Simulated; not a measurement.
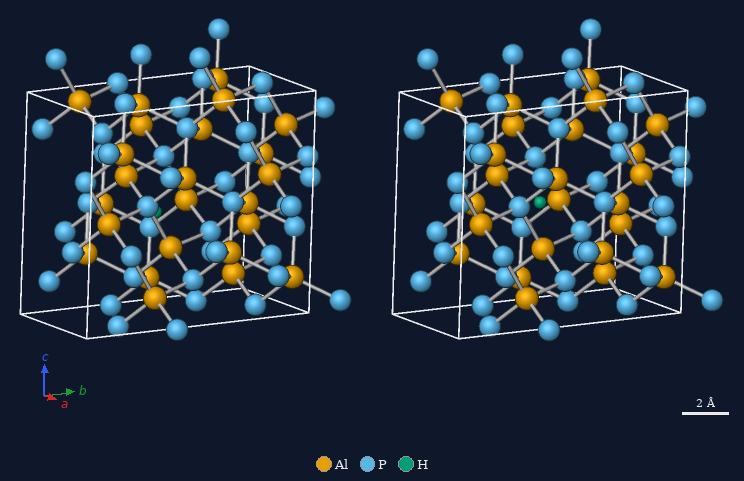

Two geometries of a defect cell of composition Al24P24H, drawn at one scale. One is the start of a relaxation, the other its converged end. The picture is a ball-and-stick view of the cell of the calculation (origin shifted), seen slightly off an axis.

All numbers below come from DFT PBE, scalar-relativistic, plane waves, PAW. (plane-wave cutoff 420 eV; k-point mesh 2 × 2 × 2; occupations gaussian; smearing width 0.01 eV; mesh shifted by (0.5, 0.5, 0.5); collinear spin; atoms relaxed in a fixed cell; force threshold 0.025 eV/Å; at most 45 steps)

Which geometry has the lower energy?

The left one is the relaxed one. Case: H interstitial, charge +0, atoms relaxed at the host's cell. Over 5 geometry steps the energy falls by 0.197 eV per cell of the calculation. Largest force component: 0.24 eV/Å at the start, 0.0047 eV/Å at the end. The atom that moves furthest is the H atom (0.81 Å along [−1 −1 −1]). By element the largest moves are H 0.81 Å, Al 0.07 Å, P 0.06 Å. The lattice vectors keep their values. Near-neighbour distances that change, for instance: Al–P 2.382 → 2.412 Å. Bond angles that change, for instance: Al–P–Al 109.4° → 104.6°, P–Al–P 109.4° → 112.0°, P–Al–P 109.4° → 107.0°. Cost: 4.3 min on 4 threads of Arm Neoverse V1 (shared host), peak memory 2.8 GiB.
